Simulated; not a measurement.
**SiO2: a failed or faulty run and its cure**

System: SiO2 (9 atoms in the cell).
Method of the first run: DFT, PBEsol, plane waves, PAW.

The structure derives from a Materials Project entry. Text and figures count atoms from 1; the logs count them from 0 in places.

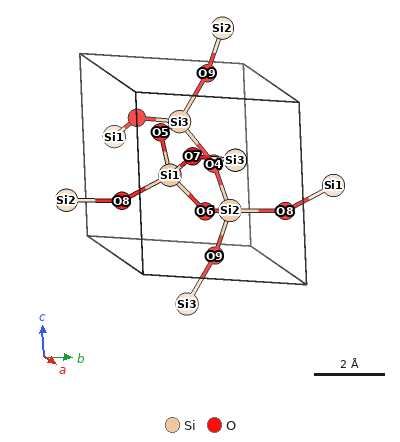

Fig. 1: The structure as given in the input (ball-and-stick view of the cell of the calculation, seen slightly off an axis; neighbours outside the cell are drawn fainter; atoms are numbered from 1 in the order of the input). An atom can appear more than once, as a periodic image. Near neighbours in the periodic cell (some may lie outside the picture): Si has 4 O at 1.62 to 1.63 Å; O has 2 Si at 1.62 to 1.63 Å.

## Input, the first run
```yaml
crystal:
  lattice:
    - [3.9972591552, 2.3078186492, 2.6207600052]
    - [-3.9972591552, 2.3078186492, 2.6207600052]
    - [0.0, -4.6156372985, 2.6207600052]
  atoms:
    - { symbol: Si, position: [0.7148240461, 0.2851759539, 0.5] }
    - { symbol: Si, position: [0.5, 0.7148240461, 0.2851759539] }
    - { symbol: Si, position: [0.2851759539, 0.5, 0.7148240461] }
    - { symbol: O, position: [0.3089712515, 0.6910287485, 0.5] }
    - { symbol: O, position: [0.5, 0.3089712515, 0.6910287485] }
    - { symbol: O, position: [0.6910287485, 0.5, 0.3089712515] }
    - { symbol: O, position: [0.0, 0.3336112381, 0.6663887619] }
    - { symbol: O, position: [0.6663887619, 0.0, 0.3336112381] }
    - { symbol: O, position: [0.3336112381, 0.6663887619, 0.0] }
basis:
  ecutwfc: 420
kpoints:
  mp_grid: { grid: [6, 6, 6] }
hamiltonian:
  xc: pbesol
scf:
  max_iter: 60
output:
  forces: true
  eigenvalues: true
  stress: true
```

Launched with:
```bash
dft run input.yaml --threads 2 --pin off --max-ram 5120MiB --backend cpu --events-out ev --progress --plain --runs-dir out
```

Hardware: 2 threads of Intel Xeon @ 2.60GHz (Ice Lake), 24 GiB of memory available, shared host.

## Output (the first run)
```
Error: YAML parse error: `scf.occupations.method` is required: fixed only where the cell keeps a band gap throughout the run, explicit beside scf.occupations.values (under evaluate: without them), else a smearing such as fermi_dirac (scf.occupations.width is optional; its entry in the input reference gives the default)
```

> What went wrong, and how is the input to be mended?

This input holds a deliberate fault: no occupation method (`scf.occupations`). The program refused the input: “YAML parse error: `scf.occupations.method` is required: fixed only where the cell keeps a band gap throughout the run, explicit beside scf.occupations.values (under evaluate: without them), else a smearing such as fermi_dirac (scf.occupations.width is optional; its entry in the input reference gives the default)”

A run of the same system that converges differs from this input as follows (lines with − go, lines with + come):
```diff
-  max_iter: 60
+  occupations: { method: gaussian, width: 0.05 }
```

## Output, shortened to warnings, some set-up lines, iterations and results (the second run)
```
Basis set: ecut = 420 eV, 2829 PW (Γ), exchange–correlation on 72×72×72 points (8 copies of the dense FFT grid, shifted against one another)
Symmetry: 6 space group operations
k-points: 32 of 216 (time reversal used)
Initial density: superposition of atomic densities (neutral atoms: chi_scale 0, normalization atom), corrected by the library's trained network
[...]
SCF iter   1: F=—  HF=-5239.678406 eV  |F-HF|=—  |Δ(HF+E_count)|=         —  Δρ=1.11e-2  dr2=1.35e-1  ethr=1.77e-3  ⟨swp⟩=7.4  Hψ=5869  notcnv=0  defer=28
SCF iter   2: F=—  HF=-5239.640361 eV  |F-HF|=—  |Δ(HF+E_count)|=   3.80e-2  Δρ=1.81e-3  dr2=2.04e-3  ethr=2.82e-4  ⟨swp⟩=2.8  Hψ=2085  notcnv=0  defer=93
SCF iter   3: F=—  HF=-5239.640601 eV  |F-HF|=—  |Δ(HF+E_count)|=   2.40e-4  Δρ=6.93e-4  dr2=5.07e-4  ethr=4.25e-6  ⟨swp⟩=2.0  Hψ=1511  notcnv=0  defer=61
SCF iter   4: F=—  HF=-5239.640963 eV  |F-HF|=—  |Δ(HF+E_count)|=   3.62e-4  Δρ=1.23e-4  dr2=2.57e-5  ethr=1.06e-6  ⟨swp⟩=2.9  Hψ=1917  notcnv=0  defer=61
SCF iter   5: F=—  HF=-5239.640629 eV  |F-HF|=—  |Δ(HF+E_count)|=   3.34e-4  Δρ=7.00e-5  dr2=6.07e-6  ethr=5.35e-8  ⟨swp⟩=2.0  Hψ=1520  notcnv=0  defer=61
SCF iter   6: F=—  HF=-5239.640629 eV  |F-HF|=—  |Δ(HF+E_count)|=   2.60e-8  Δρ=2.00e-5  dr2=6.10e-7  ethr=1.26e-8  ⟨swp⟩=2.0  Hψ=1520  notcnv=0  defer=61
SCF iter   7: F=-5239.640630 eV  HF=-5239.640630 eV  |F-HF|=3.41e-8  |Δ(HF+E_count)|=   2.32e-7  Δρ=3.69e-6  dr2=3.18e-8  ethr=2.08e-10  ⟨swp⟩=11.5  Hψ=5085  notcnv=0
SCF 1 converged in 7 iterations: F = -5239.640630 eV  dr2 = 3.18e-8
SCF converged after 7 iterations
Free energy (F): -5239.640630 eV
Harris-Foulkes:  -5239.640630 eV  (|F-HF|=3.41e-8)
Internal energy: -5239.640630 eV  (E = F + TS)
E sigma→0 (E₀):  -5239.640630 eV
Fermi energy:    3.006116 eV
--- Per-component energies (eV) ---
  E_band       = -314.257863
  E_kinetic    = 1201.923644
  E_local      = -3843.372317  (includes V_loc(G=0)·N_el)
  E_nonlocal   = 362.857632
  E_hartree    = 1449.578045
  E_xc         = -604.465729
  E_vxc        = -705.681702  (∫ρ·V_xc dr)
  E_paw        = -2417.332235  (= ΣΔE_a)
  E_vpaw       = -229.158168  (= ΣTr[D̂ρ^β])
  E_aug_tail   = 0.015434  (compensation charges beyond the density's cutoff)
  E_ewald      = -1389.151513
  E_core_change = 0.306409  (= ΣΔE_core)
  E_smearing   = -0.000000  (= −TS)
  E_closure    = -0.000000  (closes the sum)
  Σ components = -5239.640630   (vs F -5239.640630, Δ=0.00e0)
--- Forces (eV/Å), atoms counted from 1 ---
  atom   1  Si    -0.00029481     0.00000000    -0.00000000
  atom   2  Si     0.00014740    -0.00025531    -0.00000000
  atom   3  Si     0.00014740     0.00025531     0.00000000
  atom   4  O      0.00044255    -0.00000000     0.00000000
  atom   5  O     -0.00022127     0.00038326     0.00000000
  atom   6  O     -0.00022127    -0.00038326    -0.00000000
  atom   7  O      0.00004376    -0.00007579    -0.00000000
  atom   8  O      0.00004376     0.00007579     0.00000000
  atom   9  O     -0.00008752    -0.00000000     0.00000000
  max |Σ_I F_I| component: 4.74e-17 eV/Å
--- Stress (GPa, compression-positive) ---
        0.009910       0.000000       0.000000
        0.000000       0.009910       0.000000
        0.000000       0.000000       0.000724
  P = ⅓ Tr σ = 0.0068 GPa (0.068 kbar)
```

## The two runs side by side

```csv
quantity,the first run,the second run
outcome,refused,converged
free energy per atom (eV),–,−582.1823
gap on the mesh (eV),–,5.65
pressure (GPa),–,0.01
volume per atom (Å³),–,16.12
largest force (eV/Å),–,0.000
SCF iterations,–,7
irreducible k-points,–,32
plane waves at Γ,–,2829
```
